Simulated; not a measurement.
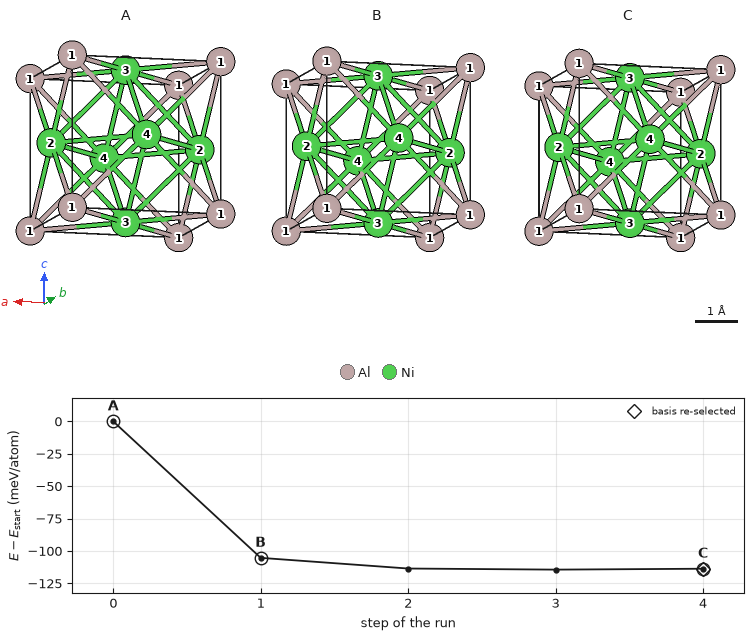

Frames of a relaxation of solid AlNi$_{3}$ (a generated structure, set up in Pm-3m) (coarse preliminary run), marked on the history of the run. Style: ball-and-stick. Shown: the cell of the calculation, from a free direction.

Case: Pt → Ni on all its sites, cell and atoms relaxed.

The calculation used DFT PBE, scalar-relativistic, plane waves, PAW.

Input
```yaml
crystal:
  lattice:
    - [3.7388253091, 0.0, 0.0]
    - [0.0, 3.7388253091, 0.0]
    - [0.0, 0.0, 3.7388253091]
  atoms:
    - { symbol: Al, position: [0.0, 0.0, 0.0] }
    - { symbol: Ni, position: [0.0, 0.5, 0.5], spin: 0.33 }
    - { symbol: Ni, position: [0.5, 0.5, 0.0], spin: 0.33 }
    - { symbol: Ni, position: [0.5, 0.0, 0.5], spin: 0.33 }
basis:
  ecutwfc: 420
kpoints:
  mp_grid: { grid: [6, 6, 6] }
hamiltonian:
  xc: pbe
scf:
  occupations: { method: gaussian, width: 0.1 }
output:
  forces: true
  stress: true
  eigenvalues: true
  populations: true
magnetization:
  spin_polarized: true
relax:
  adjacent_minimum: "off"
  f_tol: 0.05
  max_steps: 60
  cell: { stress_tol: 0.5 }
```

Command:
```bash
dft run input.yaml --threads 1 --pin off --max-ram 2560MiB --backend cpu --events-out ev --progress --plain --runs-dir out
```

> What happens along the run?

Over 3 accepted moves (4 points after the start) the energy falls by 114 meV per atom. All forces vanish by symmetry, so only the cell relaxes. The pressure goes from −18.51 to −0.12 GPa. The SCF was repeated once at an unchanged geometry on a basis and grid sized afresh for the cell, which shifted the energy by 0.7 meV per atom at most. No atom moves by more than 0.005 Å relative to the cell. Cell: a = b = c 3.739 → 3.568 Å (−4.6 %). Volume −13.1 %. Some distances before and after: Ni2–Ni3 2.644 → 2.523 Å, Al1–Ni2 2.644 → 2.523 Å. The space group stays Pm-3m (No. 221). The run took 32 s on 1 thread of Arm Neoverse V1, on a shared host, peak memory 0.35 GiB. Energy changes below include the shifts from bases selected anew. From step 0 to 1: volume −9.8 %, energy −105 meV per atom. From step 1 to 4: volume −3.6 %, energy −8.4 meV per atom.

```
step  E − E(0), meV/atom  pressure, GPa  volume, Å³/atom                      note
   0                0.00         -18.51           13.066                          
   1             -105.23          -6.32           11.781                          
   2             -113.47           2.20           11.211                          
   3             -114.32          -0.15           11.353                          
   4             -113.63          -0.12           11.353  same geometry, new basis
```
